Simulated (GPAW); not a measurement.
System: Cu₃N, space group Pm-3m, 4 atoms in the cell.

```cif
data_structure
_symmetry_space_group_name_H-M 'P 1'
_symmetry_Int_Tables_number 1
_cell_length_a 3.8070
_cell_length_b 3.8070
_cell_length_c 3.8070
_cell_angle_alpha 90.000
_cell_angle_beta 90.000
_cell_angle_gamma 90.000
_cell_volume 55.18
loop_
_atom_site_label
_atom_site_type_symbol
_atom_site_fract_x
_atom_site_fract_y
_atom_site_fract_z
_atom_site_occupancy
Cu1 Cu 0.00000 0.00000 0.50000 1
Cu2 Cu 0.00000 0.50000 0.00000 1
Cu3 Cu 0.50000 0.00000 0.00000 1
N1 N 0.00000 0.00000 0.00000 1
```

Method: PBEsol, PAW data sets generated in the run's folder for this functional, no spin polarisation, no spin-orbit coupling, 7×7×7 k mesh, 800 eV cutoff (GPAW 26.7.0).

What will the band structure look like? The path is Γ–X–M–Γ–R–X|M–R.

A semiconductor. The gap along this path is 0.14 eV and indirect, from the valence-band top at R to the conduction-band bottom at M; the smallest direct gap is 0.68 eV, between M and R. Three bands meet at the valence-band top at R: it is triply degenerate (spin aside). The top valence band spans 1.8 eV and the lowest conduction band 2.6 eV. The direct gaps are 0.84 eV at M, 3.00 eV at X and 2.80 eV at Γ.

LDA, GGA and most meta-GGA functionals understate gaps.

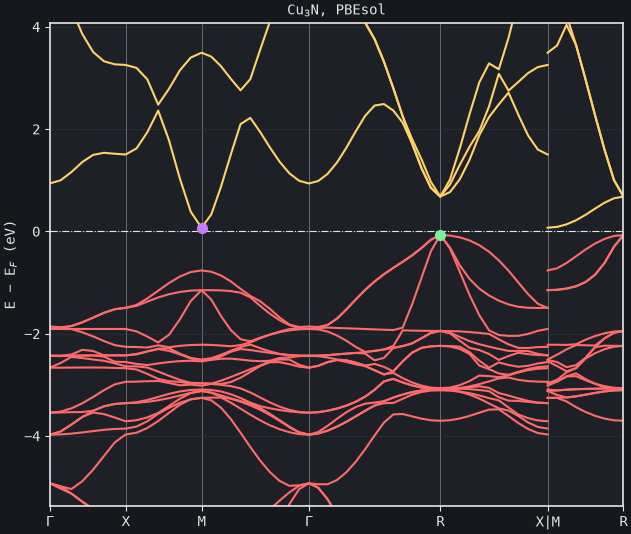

Band structure. Energies are counted from the Fermi level, put mid-gap where there is a gap.

The PBEsol band structure behind this (4 atoms in its input) took 87 s on one thread of Arm Neoverse V2. The host was shared with other jobs.
